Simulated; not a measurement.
Given this structure:

```
CELL_PARAMETERS angstrom
2.55394 0.00000 0.00000
-1.27697 2.21178 0.00000
0.00000 0.00000 4.22685
ATOMIC_POSITIONS crystal
B 0.66667 0.33333 0.99972
B 0.33333 0.66667 0.49972
N 0.66667 0.33333 0.62528
N 0.33333 0.66667 0.12528
```

### Work out the structure from the coordinates.

Chemical formula BN. The lattice is primitive hexagonal and the space group P6_3mc (No. 186). Its structure type: wurtzite. Content of the cell: 2 B, 2 N (Z = 2). The neighbours of B are four N in a tetrahedral arrangement at 1.57 to 1.58 Å. Each N atom is coordinated by four B in a tetrahedral arrangement at 1.57 to 1.58 Å. The bonds build a three-dimensional framework.

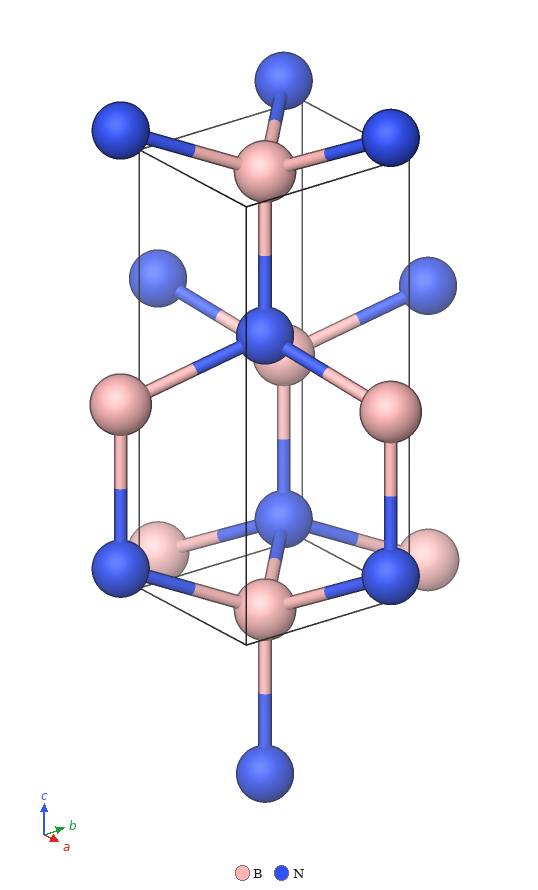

Drawn in the ball-and-stick manner and seen slightly off an axis. One conventional unit cell is outlined, and atoms on its boundary appear in each equivalent place. Atoms of adjacent cells appear where they bond to atoms in the box.

Provenance: a structure listed in the Materials Project. Earlier steps of the study, as a rule a relaxation of our own, may have changed the cell and positions, so they can lie some per cent off the listed ones. A calculation with the program used it as input.

Time and hardware: a run of the PBE single point behind this (4 atoms in its input) took 0.9 s of wall time on one thread of Arm Neoverse V2. Command: `dft run input.yaml --threads 1 --pin off --max-ram 2560MiB --backend cpu --events-out ev --progress --plain --runs-dir out`. The host was shared with other jobs. The program was a development build.
